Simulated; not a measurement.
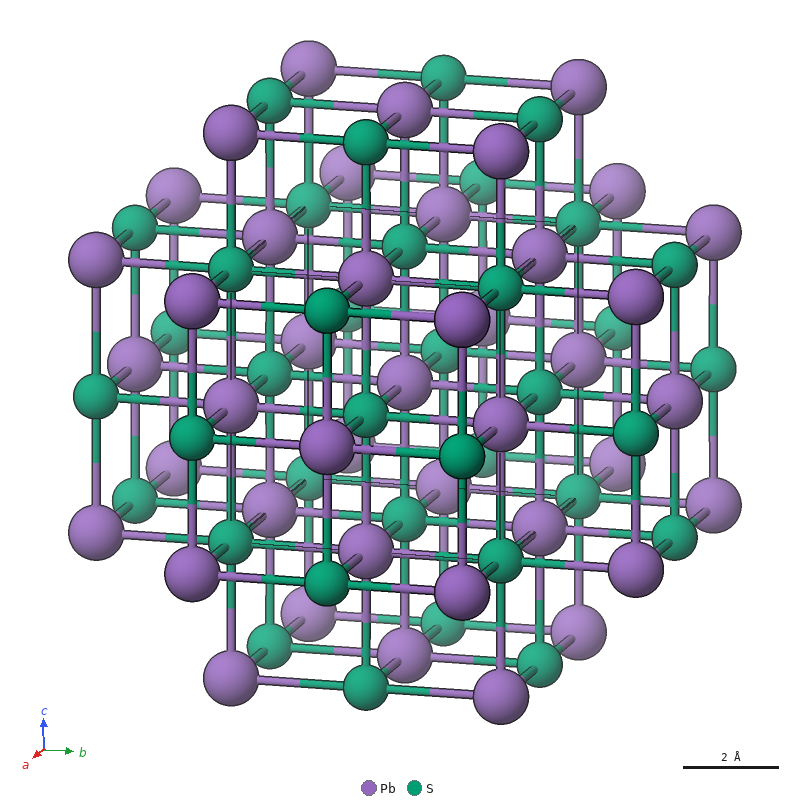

View slightly off an axis, drawn as a ball-and-stick model. The drawn cell (a repeat of the simulation cell) is drawn as a box. Bonds that leave the box are completed with the atoms at their other ends.

PbS, a = 5.941 Å, b = 5.941 Å, c = 5.941 Å, α = 90.00°, β = 90.00°, γ = 90.00°. Strictly the space group is R3m (No. 160, within 0.01 Å). It is a distorted form of a face-centred cubic structure, space group Fm-3m (No. 225) within 0.25 Å: rock salt (NaCl type). The initial geometry was a structure listed in the Materials Project. Earlier steps of the study may have refined or changed the cell and positions. The program was used for an electronic-structure calculation on it.

This one geometry was computed with an electronic-structure code (DFT, plane waves, PAW) at six levels of theory: LC-wPBE, PBE0, HSE06, r2SCAN, PBE with spin-orbit coupling and PBE.

**Which level gives the highest pressure at this volume, and what does that say about its equilibrium volume?**

Highest: PBE with spin-orbit coupling (1.4 GPa) and PBE (1.9 GPa), which points to the largest equilibrium volume. Lowest, with the smallest volume: LC-wPBE (-0.1 GPa). Levels within 0.5 GPa of each other can't be told apart.

**How does the band gap change with the level of theory?**

PBE with spin-orbit coupling: a gap of 0.07 eV, direct; PBE: a gap of 0.38 eV, direct; r2SCAN: a gap of 0.63 eV, direct; HSE06: a gap of 0.81 eV, direct; PBE0: a gap of 1.38 eV, direct; LC-wPBE: a gap of 4.68 eV, direct.

**Collect the results in a table.**

| level | cutoff (eV) | k-mesh of the run's cell | gap (eV) | pressure (GPa) |
| --- | --- | --- | --- | --- |
| LC-wPBE | 420 | 6×6×6 | 4.68 | -0.1 |
| PBE0 | 420 | 6×6×6 | 1.38 | 0.8 |
| HSE06 | 420 | 6×6×6 | 0.81 | 0.8 |
| r2SCAN | 500 | 8×8×8 | 0.63 | 1.0 |
| PBE with spin-orbit coupling | 420 | 8×8×8 | 0.07 | 1.4 |
| PBE | 420 | 8×8×8 | 0.38 | 1.9 |

Gaps are taken on the k-mesh, the band path or extra points of each run.

Timing: 6 timed runs behind this (inputs of 2 atoms) took 4 to 97 s of wall time each (median 41 s), on 2 threads of Arm Neoverse V1. Of these: PBE band structure, 4 s; r2SCAN single point, 9.6 s; LC-wPBE single point, 67 s; PBE0 single point, 95 s; HSE06 single point, 97 s. Launch command: `dft run input.yaml --threads 2 --pin off --max-ram 2211MiB --backend cpu --events-out ev --progress --plain --runs-dir out`. Each time covers all that its run computed. The hosts were shared, so the times are rough. The program was a development build.
